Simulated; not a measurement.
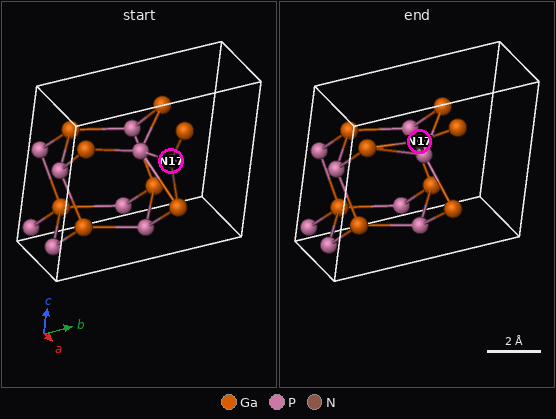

The two relaxed end points of a path for a defect cell of composition Ga₈P₈N (17 atoms in the cell). The picture is a ball-and-stick view of the reduced simulation cell (origin moved), seen slightly off an axis. The moving atom is ringed, with any periodic copies. Lengths and directions refer to the drawn axes. Bonds to atoms that aren't drawn are left out.

All numbers below come from an electronic-structure code, DFT PBE, scalar-relativistic, plane waves, PAW.

Input file:
```yaml
crystal:
  lattice:
    - [-5.5051169764, 5.5051169764, 0.0]
    - [-5.5051169764, 0.0, 5.5051169764]
    - [0.0, 5.5051169764, 5.5051169764]
  atoms:
    - { symbol: Ga, position: [0.9986658242, 0.9986008441, 0.5023765654] }
    - { symbol: Ga, position: [0.5003511502, 0.9741213818, 0.5124093579] }
    - { symbol: Ga, position: [0.9740494842, 0.4986637245, 0.5125935128] }
    - { symbol: Ga, position: [0.9996488498, 0.999937863, 0.0024272108] }
    - { symbol: Ga, position: [0.5083917606, 0.5097118481, 0.4795176432] }
    - { symbol: Ga, position: [0.5018716528, 1.0154876741, -0.0009204625] }
    - { symbol: Ga, position: [1.0145580215, 0.5023588071, -0.001114219] }
    - { symbol: Ga, position: [0.522476965, 0.5236140361, -0.0140618572] }
    - { symbol: P, position: [0.8739779555, 0.8722738412, 0.3778265404] }
    - { symbol: P, position: [0.37250624, 0.875062137, 0.3720071604] }
    - { symbol: P, position: [0.8738660251, 0.3724116097, 0.3717594903] }
    - { symbol: P, position: [0.8766105683, 0.8771258552, 0.8759204625] }
    - { symbol: P, position: [0.3239052796, 0.3234146245, 0.3561943378] }
    - { symbol: P, position: [0.373619609, 0.8908882535, 0.8762195193] }
    - { symbol: P, position: [0.8896884194, 0.373927838, 0.8765309217] }
    - { symbol: P, position: [0.3890086542, 0.3899141307, 0.8613688029] }
    - { symbol: "N", position: [0.4629550338, 0.4654497799, 0.2859066257] }
basis:
  ecutwfc: 420
  xc_grid: 2
kpoints:
  mp_grid: { grid: [2, 2, 2], shift: [0.0, 0.0, 0.0] }
hamiltonian:
  xc: pbe
scf:
  occupations: { method: gaussian, width: 0.02 }
output:
  forces: true
neb:
  images: 3
  f_tol: 0.05
  max_iterations: 70
  order_check: false
  final_atoms:
    - { symbol: Ga, position: [1.0145580215, 0.998885781, 0.5023588071] }
    - { symbol: Ga, position: [0.522476965, 0.9859381428, 0.5236140361] }
    - { symbol: Ga, position: [0.9740494842, 0.5125935128, 0.4986637245] }
    - { symbol: Ga, position: [0.9996488498, 1.0024272108, -6.2137e-05] }
    - { symbol: Ga, position: [0.5083917606, 0.4795176432, 0.5097118481] }
    - { symbol: Ga, position: [0.5018716528, 0.9990795375, 0.0154876741] }
    - { symbol: Ga, position: [0.9986658242, 0.5023765654, -0.0013991559] }
    - { symbol: Ga, position: [0.5003511502, 0.5124093579, -0.0258786182] }
    - { symbol: P, position: [0.8896884194, 0.8765309217, 0.373927838] }
    - { symbol: P, position: [0.3890086542, 0.8613688029, 0.3899141307] }
    - { symbol: P, position: [0.8738660251, 0.3717594903, 0.3724116097] }
    - { symbol: P, position: [0.8766105683, 0.8759204625, 0.8771258552] }
    - { symbol: P, position: [0.3239052796, 0.3561943378, 0.3234146245] }
    - { symbol: P, position: [0.373619609, 0.8762195193, 0.8908882535] }
    - { symbol: P, position: [0.8739779555, 0.3778265404, 0.8722738412] }
    - { symbol: P, position: [0.37250624, 0.3720071604, 0.875062137] }
    - { symbol: "N", position: [0.4629550338, 0.2859066257, 0.4654497799] }
```

Command:
```bash
dft run input.yaml --threads 4 --pin off --max-ram 8192MiB --backend cpu --events-out ev --progress --plain --runs-dir out
```

What barrier does the band find between them, and by what path?

Answer. The two ends have the same energy, and the highest point, image 2, lies 0.184 eV above the start. The N atom travels furthest, 1.40 Å from end to end, along [0 −1 1], on a path that bends up to 0.56 Å away from the straight line. At the highest image its nearest neighbour (P) is 1.62 Å away, against 1.64 Å at the start, and the surrounding atoms stand up to 0.31 Å off the mean of their end positions. The band converged in 21 iterations. The largest component of the band force went from 8 to 0.029 eV/Å. The climbing image converged on the top of the path. Its curvatures weren't checked.

Energies of the converged images:

| image | path (Å) | E (eV) |
| --- | --- | --- |
| 0 | 0.00 | 0.000 |
| 1 | 0.83 | 0.150 |
| 2 | 1.65 | 0.184 |
| 3 | 2.22 | 0.065 |
| 4 | 2.78 | 0.000 |

The geometry at the top of the path:

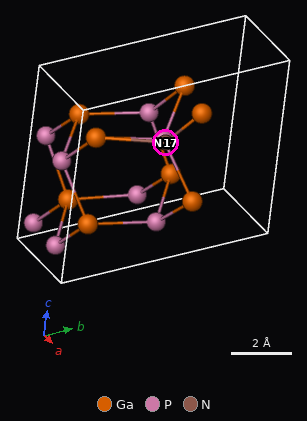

Limits of the set-up: the cell has an odd number of electrons but was run without spin polarisation; the k-point mesh may be coarse for a cell with partly filled bands; the periodic images lie only 7.8 Å apart, so the values are limited by the cell's size.

Time and hardware: a run of the PBE path search behind this (17 atoms in its input) took 3.6 min of wall time on 4 threads of AMD EPYC 9R14 (Zen 4), with a peak memory of 1.7 GiB. The host was shared, and the program was a development build.
